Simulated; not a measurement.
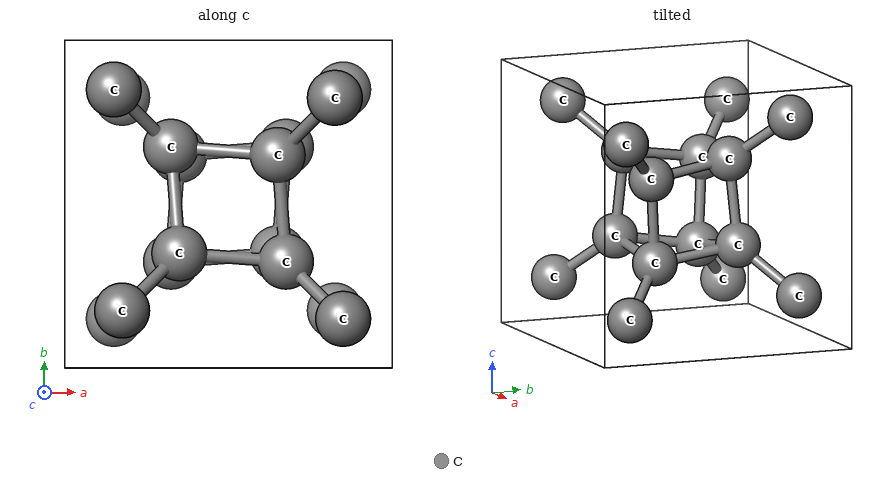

The crystal in a ball-and-stick representation, seen along the c axis and slightly off an axis. Thin lines show the conventional unit cell, with boundary atoms drawn in all their periodic places.

C, space group I-42m (No. 121), a = 4.86 Å, b = 4.86 Å, c = 4.86 Å, α = 90.00°, β = 90.00°, γ = 90.00°.

The numbers come from DFT r2SCAN, scalar-relativistic, plane waves, PAW, using a cutoff energy of 500 eV, k-points about 0.23 Å⁻¹ apart, Gaussian smearing of 0.05 eV, no spin polarisation.

> How large a gap does the method give, if there is one?

A semiconductor at this level, with a gap of 2.77 eV on the k-mesh (the true edges may lie between mesh points, so the gap can be somewhat smaller).

> Would the cell expand or shrink if it could?

The computed pressure is -3.9 GPa (stretched: it would shrink). The stress isn't hydrostatic: its largest component is 11.7 GPa in size.

Provenance: a structure listed in the Materials Project. The cell was then strained or its atoms displaced on purpose. The program was used for an electronic-structure calculation on it.

At this level of theory the cell isn't at rest (force components up to 2.8 eV/Å), so its distances can differ from those at equilibrium, the more so the softer the solid.

Timing: the r2SCAN single point behind this (8 atoms in its input) needed 7.6 s of wall time on 2 threads of Arm Neoverse V2, with a peak memory of 0.44 GiB. Launch command: `dft run input.yaml --threads 2 --pin off --max-ram 5120MiB --backend cpu --events-out ev --progress --plain --runs-dir out`. The host was shared, so the time is rough. The program was a development build.
